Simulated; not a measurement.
System: Ta, space group Im-3m (No. 229).

The given structure:
```
Ta
1.0
    -1.65939    1.65939    1.65939
     1.65939   -1.65939    1.65939
     1.65939    1.65939   -1.65939
Ta
1
Direct
  0.00000 0.00000 0.00000
```

Calculation: third-order Birch-Murnaghan fit to density functional energies at scaled volumes of the given relaxed cell, shape and atoms relaxed at each volume (as far as symmetry leaves them free); energies count from the fitted minimum; plane waves with PAW datasets, Γ-centred k mesh. Level: PBE, no spin polarisation.

wave cutoff 420 eV; k mesh 18×18×18; occupations Gaussian; smearing width 0.1 eV.

What does the calculation give for the energy above the minimum and pressure against volume? The volume takes the values 17.181, 17.729, 18.277, 18.825, 19.374 Å³/atom.

A third-order Birch–Murnaghan fit gives V0 = 18.28 Å³/atom, B0 = 194 GPa and B′ = 3.5. The energy above the minimum is 43.7 meV/atom at volume 17.181 Å³/atom and 36.6 meV/atom at 19.374 Å³/atom; the lowest computed point is at volume 18.277 Å³/atom (0.0 meV/atom), and no other minimum shows among the points. The pressure falls from 13.47 GPa at volume 17.181 Å³/atom to −10.15 GPa at 19.374 Å³/atom, and changes sign near 18.28 Å³/atom. The solid is metallic at every point.

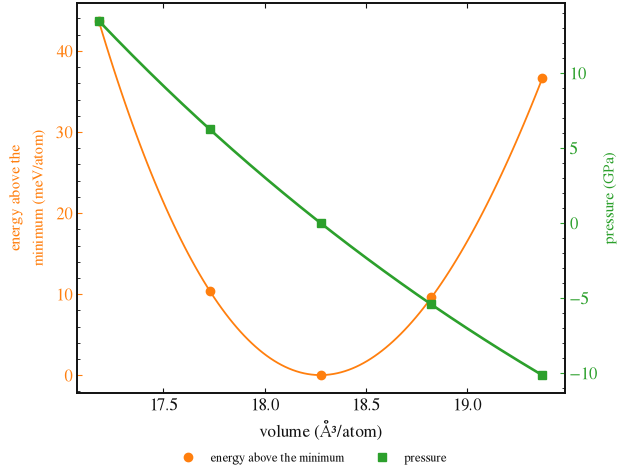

Wall-clock times, where recorded: PBE single point (4 runs), 1 to 1.5 s each on one thread of Intel Xeon 6975P-C (Granite Rapids); PBE cell relaxation, 12 s on one thread of Arm Neoverse V1. Launch command: `dft run input.yaml --threads 1 --pin off --max-ram 2560MiB --backend cpu --events-out ev --progress --plain --runs-dir out`. Each time covers all that its run computed. The hosts were shared with other jobs. The program was a development build.
